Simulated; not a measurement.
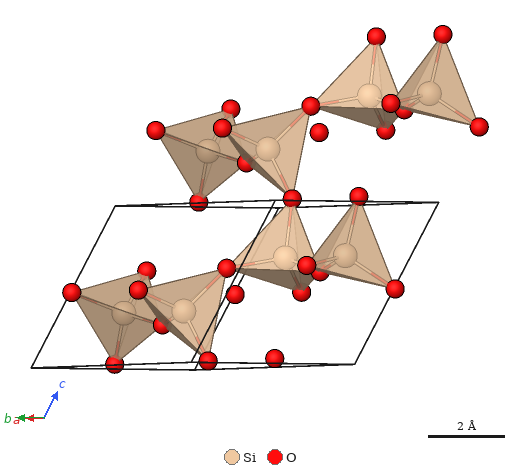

This is the input geometry for a relaxation of crystalline SiO₂ (set up in Ama2). The picture is a polyhedral view of the cell of the calculation, repeated 1 × 1 × 2 with one cell outlined, seen from a free direction.

Case: relaxed at 2 GPa.

The calculation used an electronic-structure code, DFT r2SCAN, scalar-relativistic, plane waves, PAW.

The input:
```yaml
crystal:
  lattice:
    - [8.2384731445, 0.0, 0.0]
    - [0.0, 4.3686535322, 2.4727959756]
    - [0.0, -4.3686535322, 2.4727959756]
  atoms:
    - { symbol: Si, position: [0.9373349805, 0.66901364, 0.3399749477] }
    - { symbol: Si, position: [0.4373349805, 0.3399749477, 0.66901364] }
    - { symbol: Si, position: [0.5626650195, 0.66901364, 0.3399749477] }
    - { symbol: Si, position: [0.0626650195, 0.3399749477, 0.66901364] }
    - { symbol: O, position: [0.0, 0.6031111483, 0.6031111483] }
    - { symbol: O, position: [0.5420867421, 0.0314839235, 0.4637044713] }
    - { symbol: O, position: [0.25, 0.2625558757, 0.5768728525] }
    - { symbol: O, position: [0.4579132579, 0.4637044713, 0.0314839235] }
    - { symbol: O, position: [0.75, 0.5768728525, 0.2625558757] }
    - { symbol: O, position: [0.0420867421, 0.4637044713, 0.0314839235] }
    - { symbol: O, position: [0.5, 0.6031111483, 0.6031111483] }
    - { symbol: O, position: [0.9579132579, 0.0314839235, 0.4637044713] }
basis:
  ecutwfc: 500
kpoints:
  mp_grid: { grid: [4, 6, 6] }
hamiltonian:
  xc: r2scan
scf:
  occupations: { method: gaussian, width: 0.02 }
output:
  forces: true
  stress: true
  eigenvalues: true
relax:
  adjacent_minimum: "off"
  f_tol: 0.008
  max_steps: 50
  cell: { stress_tol: 0.08, p_target: 2.0 }
```

Launched with:
```bash
dft run input.yaml --threads 2 --pin off --max-ram 5120MiB --backend cpu --events-out ev --progress --plain --runs-dir out
```

Predict the outcome.

Answer. The largest moves relative to the cell, 0.13 Å, are those of O5 and O11. O11 goes along [0 1 1]. Largest moves by element: O 0.13 Å, Si 0.01 Å. The drawn cell changes as follows: a 8.238 → 8.145 Å (−1.1 %), b = c 5.020 → 4.936 Å (−1.7 %), α 121.0° → 121.6°; the volume changes by −5.1 %. Among the contacts that change: Si1–O10 1.601 → 1.610 Å. Among the angles between lasting bonds that change: Si1–O5–Si4 144.6° → 136.1°, Si2–O6–Si3 146.8° → 139.0°, Si1–O9–Si3 149.3° → 142.2°. The space group stays Ama2 (No. 40). The energy rises by 3.3 meV per atom in 5 accepted moves (6 points after the start). With the target pressure of 2 GPa, the enthalpy E + pV changes by −6.1 meV per atom. Largest force component: 0.23 eV/Å at the start, 0.0014 eV/Å at the end. Pressure: 3.35 GPa at the start and 2.02 GPa at the end. At 1 point the geometry stayed and the basis and grid were re-selected for the new cell (energy shift of 0.3 meV per atom at most each time).

The end point in the same view:

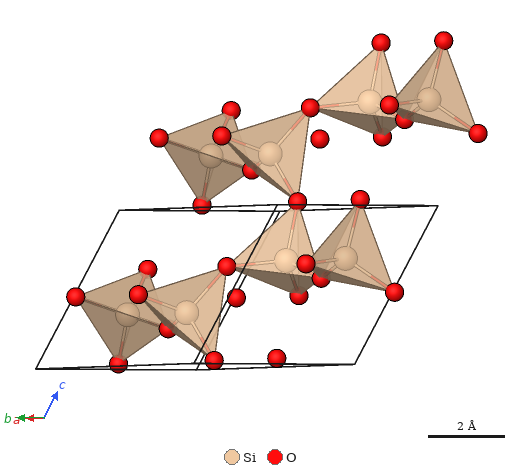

Run time: a run of the calculation behind this (12 atoms in its input) took 4.9 min (wall time) on 2 threads of Intel Xeon Platinum 8175M (Skylake/Cascade Lake), with a peak memory of 0.97 GiB. The host was shared with other jobs. The program was a development build.
